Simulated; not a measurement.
Structure data:

```
S W H Si
1.0
     6.31441    0.00000    0.00000
    -3.15720    5.46844    0.00000
     0.00000    0.00000   23.13147
S W H Si
8 4 4 1
Direct
  0.66667 0.33333 0.33808
  0.66667 0.83333 0.33808
  0.16667 0.33333 0.33808
  0.16667 0.83333 0.33808
  0.66667 0.33333 0.47457
  0.66601 0.83300 0.47437
  0.16699 0.33399 0.47437
  0.16700 0.83301 0.47437
  0.33335 0.16667 0.40631
  0.33333 0.66667 0.40610
  0.83333 0.16667 0.40631
  0.83333 0.66665 0.40631
  0.00000 0.00000 0.57621
  0.78615 0.01748 0.66192
  0.98252 0.76867 0.66192
  0.23133 0.21385 0.66192
  0.00000 0.00000 0.64058
```

Question: What does this file describe?

Answer: The structure is one of SiH4W4S8. The cell has 17 atoms, namely 1 Si, 4 H, 4 W, 8 S. The polyhedra are WS6 trigonal prisms; they share edges. Around each S lie three W in a trigonal pyramidal arrangement at 2.41 Å. Each W has six S in a trigonal prismatic arrangement at 2.41 Å. Each H atom is coordinated by one Si at 1.49 Å. Each Si is bonded to four H in a tetrahedral arrangement at 1.49 Å. Not all metal-metal contacts are counted.

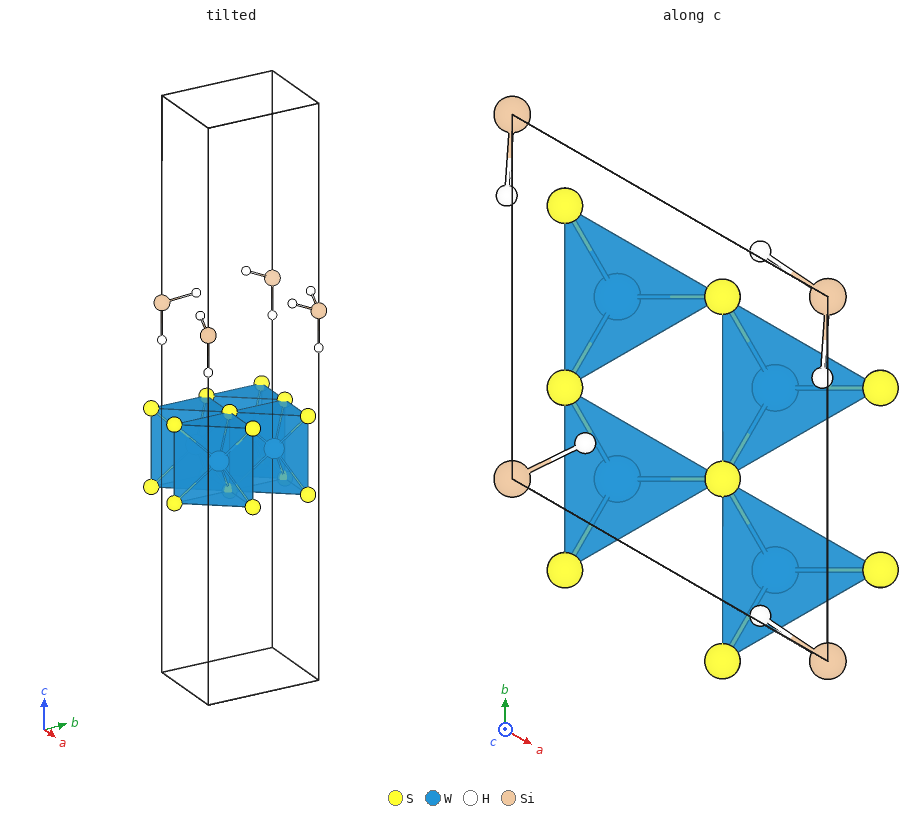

The crystal in a polyhedral representation, seen slightly off an axis and along the c axis. Lines trace the edges of the simulation cell. Some atoms of the next cells are drawn as well.

The structure comes from a structure as deposited in the Crystallography Open Database, from which, or from its relaxed cell, a slab was cut and an adsorbate added. The atoms were relaxed in a fixed cell with the program, DFT PBE+D3(BJ), scalar-relativistic, plane waves, PAW, but for four held in place.

Timing: the PBE+D3(BJ) relaxation behind this (17 atoms in its input) took 30 s of wall time on 4 threads of Arm Neoverse V2, with a peak memory of 1.2 GiB. Launch command: `dft run input.yaml --threads 4 --pin off --max-ram 10240MiB --backend cpu --events-out ev --progress --plain --runs-dir out`. The host was shared, so the time is rough. The program was a development build.
